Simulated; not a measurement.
H

Input

```
crystal:
  lattice:
    - [2.6234813799, -2.5669048168, 0.0]
    - [2.6234813799, 2.5669048168, 0.0]
    - [0.0, 0.0, 4.141818]
  atoms:
    - { symbol: H, position: [0.95329563, 0.04670437, 0.06850889] }
    - { symbol: H, position: [0.45329563, 0.54670437, 0.43149111] }
    - { symbol: H, position: [0.54670437, 0.45329563, 0.56850889] }
    - { symbol: H, position: [0.04670437, 0.95329563, 0.93149111] }
basis:
  ecutwfc: 420
kpoints:
  mp_grid: { grid: [6, 6, 6] }
hamiltonian:
  xc: pbe
scf:
  occupations: { method: gaussian, width: 0.02 }
output:
  forces: true
  stress: true
  eigenvalues: true
  write_density: true
  write_potential: true
  elf: true
  volumetric_format: npy
relax:
  adjacent_minimum: "off"
  f_tol: 0.005
  max_steps: 80
  cell: { stress_tol: 0.05 }
```

Run with:

```sh
dft run input.yaml --threads 2 --pin off --max-ram 5120MiB --backend cpu --events-out ev --progress --plain --runs-dir out
```

Below, planes, directions and counts refer to the conventional cell (a = 5.43 Å, b = 5.13 Å, c = 4.42 Å, α = 90.00°, β = 90.00°, γ = 90.00°).

The fields are those of the relaxed geometry.

Space group Cmce; a cell that goes back to a database of computed crystals (as listed there, or changed since), not necessarily the ambient phase.

Method: DFT PBE, scalar-relativistic, plane waves, PAW.

> Predict the valence pseudo-density and electron localisation function between the atoms.

H–H (0.75 Å): ρ is about 1.8 e/Å³ halfway; the ELF peaks at about 1 between the atoms.

> Metal or insulator at this level of theory?

It is gapped, with a Kohn–Sham gap of 9.3 eV on the k-point mesh, an upper bound to the gap of this method.

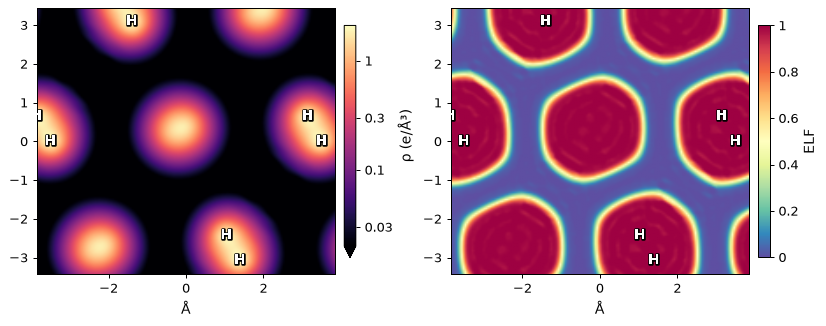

Computed valence pseudo-density and electron localisation function on the (111) plane of the conventional cell, in this order. Atoms just off the plane (H, 0.3 Å away) can leave unmarked features too.

The density is the valence pseudo-density of a PAW calculation; it isn't the true density close to the nuclei.

Timing: a run of the PBE cell relaxation behind this (4 atoms in its input) took 9.8 s of wall time on 2 threads of Arm Neoverse V1. The host was shared, so the time is rough. The program was a development build.
